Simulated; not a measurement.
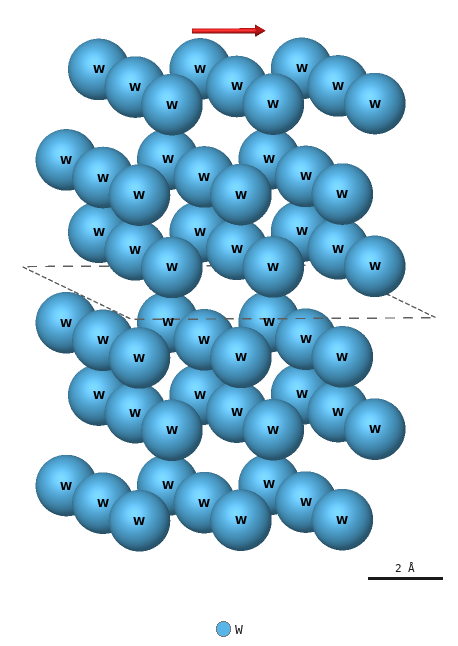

Energy scan for a crystal of W (Im-3m), in which the crystal above a cut along the (0 1 1) plane of the conventional cell (between a plane of W below and one of W above, 2.25 Å apart) is slid rigidly by fractions of an in-plane lattice vector 2.76 Å long (a generalised stacking fault). One cut stands in each cell, which starts 9.0 Å high; nothing is relaxed, and the dashed outline marks the cut, the arrow on top the direction of slip. The picture shows the perfect crystal around the cut (dashed). A spheres-only model of the layers on both sides of the cut, seen from the side, nearly along the cut plane.

Computed with DFT PBE, scalar-relativistic, plane waves, PAW. (plane-wave cutoff 420 eV; k-point mesh 22 × 22 × 7; occupations gaussian; smearing width 0.15 eV; no spin polarisation). Energies (free energies at the smearing named) are counted from the relaxed crystal.

Input
```yaml
crystal:
  lattice:
    - [-1.5917793224, 1.5917793224, -1.5917793224]
    - [-1.5917793224, -1.5917793224, 1.5917793224]
    - [0.0, 6.3671172897, 6.3671172897]
  atoms:
    - { symbol: W, position: [0.0, 0.0, 0.0] }
    - { symbol: W, position: [0.5, 0.5, 0.25] }
    - { symbol: W, position: [0.0, 0.0, 0.5] }
    - { symbol: W, position: [0.5, 0.5, 0.75] }
basis:
  ecutwfc: 420
kpoints:
  mp_grid: { grid: [22, 22, 7] }
hamiltonian:
  xc: pbe
scf:
  occupations: { method: gaussian, width: 0.15 }
output:
  forces: true
  stress: true
  eigenvalues: true
  write_density: true
  write_potential: true
  elf: true
  volumetric_format: npy
```

Run as
```bash
dft run input.yaml --threads 2 --pin off --max-ram 5120MiB --backend cpu --events-out ev --progress --plain --runs-dir out
```

Question: Predict the energy profile (the slip: 0.00, 0.10, 0.20, 0.30, 0.40, 0.60, 0.80, 1.00).

Answer:
```tsv
slip (fraction of the lattice vector)	γ (mJ/m²)
0.00	0
0.10	259
0.20	894
0.30	1563
0.40	1995
0.60	1995
0.80	894
1.00	0
```

Points that are alike by symmetry were computed once.

The curve starts and ends at zero, since a full lattice vector restores the crystal. Its highest computed point is 1995 mJ/m² at slip 0.40 and 0.60. The points are too sparse to place its extrema closely. Relaxation across the fault would lower the values.

Cost: 5 of the runs behind this (PBE single point; inputs of 4 atoms) took 24 to 82 s of wall time each (median 61 s), on 2 threads of AMD EPYC 7R32 (Zen 2). The hosts were shared, so the times are rough. The program was a development build.
